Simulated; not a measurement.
System: Cu$_{3}$O$_{2}$.

```
CELL_PARAMETERS angstrom
4.04596 0.00000 0.00000
0.00000 4.04596 0.00000
0.00000 0.00000 7.20029
ATOMIC_POSITIONS crystal
Cu 0.00000 0.00000 0.00000
Cu 0.50000 0.50000 0.50000
Cu 0.00000 0.50000 0.25000
Cu 0.50000 0.00000 0.75000
Cu 0.50000 0.00000 0.25000
Cu 0.00000 0.50000 0.75000
O 0.00000 0.50000 0.00000
O 0.50000 0.00000 0.50000
O 0.50000 0.00000 0.00000
O 0.00000 0.50000 0.50000
```

Space group I4/mmm; a cell that goes back to a database of computed crystals (as listed there, or changed since), not necessarily the ambient phase.

These are results of an electronic-structure code, Kohn-Sham DFT of a periodic cell, PBEsol, built-in PAW, not measurements.

Question: What can the converged valence pseudo-density and electron localisation function tell about the bonding?

Answer: Cu–O (1.80 Å): the density is about 0.92 e/Å³ at the midpoint; the ELF peaks at about 0.80 in the valence shell of O, 0.6 Å from its nucleus, and is about 0.25 at the midpoint: no shared electron pair shows on this line.
Cu–O (2.02 Å): ρ at the midpoint is about 0.54 e/Å³; the ELF peaks at about 0.80 in the valence shell of O, 0.6 Å from its nucleus, and is about 0.20 at the midpoint (no localised pair shows between them).

Question: Metal or insulator at this level of theory?

Answer: It has no gap at the Fermi level in this calculation; for some compounds with open d or f shells that is a failure of the functional, or of the magnetic order tried, and not a property.

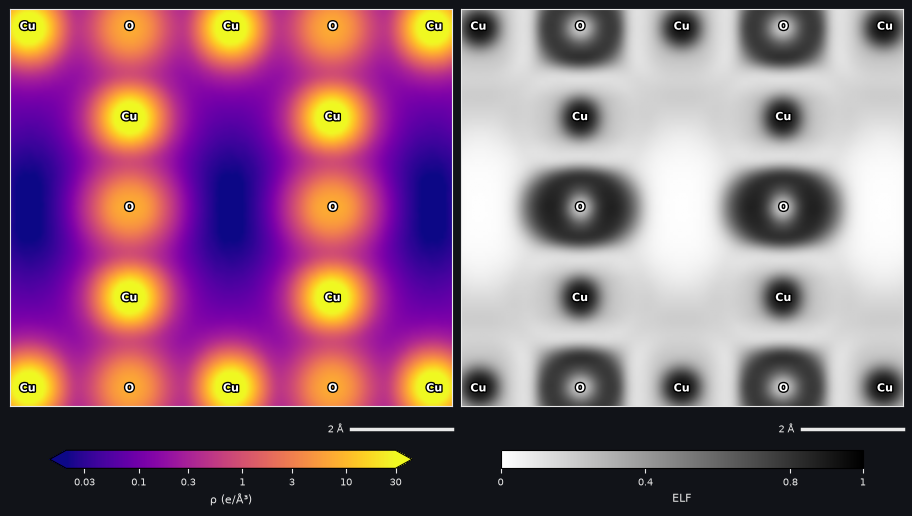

Computed valence pseudo-density and electron localisation function on the (100) plane of the conventional cell, in this order. 

Core electrons are frozen (PAW), and the valence fields are smoothed inside the atomic spheres.

Cost: the PBEsol band structure behind this (5 atoms in its input) took 6.8 s on 2 threads of Intel Xeon Platinum 8488C (Sapphire Rapids), with a peak memory of 0.58 GiB. Launch command: `dft run input.yaml --threads 2 --pin off --max-ram 5632MiB --backend cpu --events-out ev --progress --plain --runs-dir out`. The host was shared with other jobs. The program was a development build.
